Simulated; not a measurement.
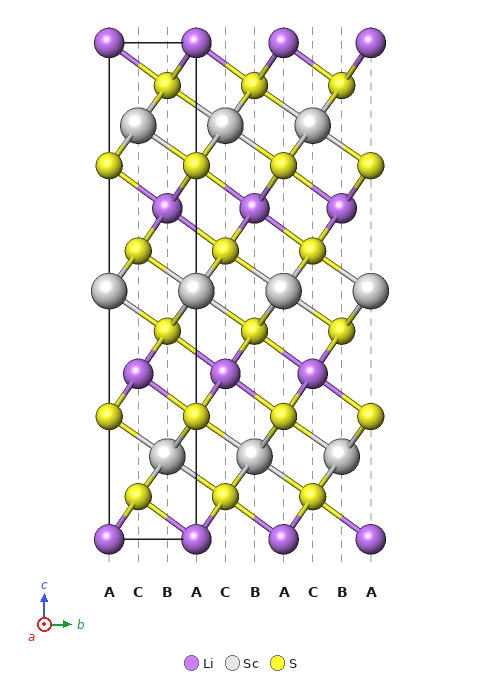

The picture looks along a close-packed row of the hexagonal mesh; c points upwards. The dashed lines mark the three columns A (0, 0), B (1/3, 2/3) and C (2/3, 1/3). The sequence starts with the first layer at or above the cell's origin.

The compound is LiScS₂ (space group R-3m, No. 166), taken as the end point of a relaxation with DFT, PBEsol, plane waves, PAW.

### Give the sequence of layers in one repeat, with element and column.

Li(A) – S(C) – Sc(B) – S(A) – Li(C) – S(B) – Sc(A) – S(C) – Li(B) – S(A) – Sc(C) – S(B) (twelve layers in 17.99 Å).

### How are the S layers alone stacked?

S layers alone: CABCAB, the cubic close-packed type.

### Which positions between or in the S layers do the other atoms fill?

Sc: three octahedral sites; Li: three octahedral sites in each hexagonal cell.

### What short polytype symbol fits?

Polytype symbol O3, Delmas's symbol (site of Li and number of slabs in the repeat).

Heights of the layers:

```csv
layer,atoms (column),height (Å),to next (Å)
1,Li(A),0.00,1.55
2,S(C),1.55,1.45
3,Sc(B),3.00,1.45
4,S(A),4.45,1.55
5,Li(C),6.00,1.55
6,S(B),7.54,1.45
7,Sc(A),8.99,1.45
8,S(C),10.45,1.55
9,Li(B),11.99,1.55
10,S(A),13.54,1.45
11,Sc(C),14.99,1.45
12,S(B),16.44,1.55
```

Time and hardware: the PBEsol relaxation behind this (4 atoms in its input) took 9.9 s of wall time on 2 threads of Intel Xeon 6975P-C (Granite Rapids), with a peak memory of 0.45 GiB. The command was `dft run input.yaml --threads 2 --pin off --max-ram 2211MiB --backend cpu --events-out ev --progress --plain --runs-dir out`. The host was shared, so the time is rough. The program was a development build.
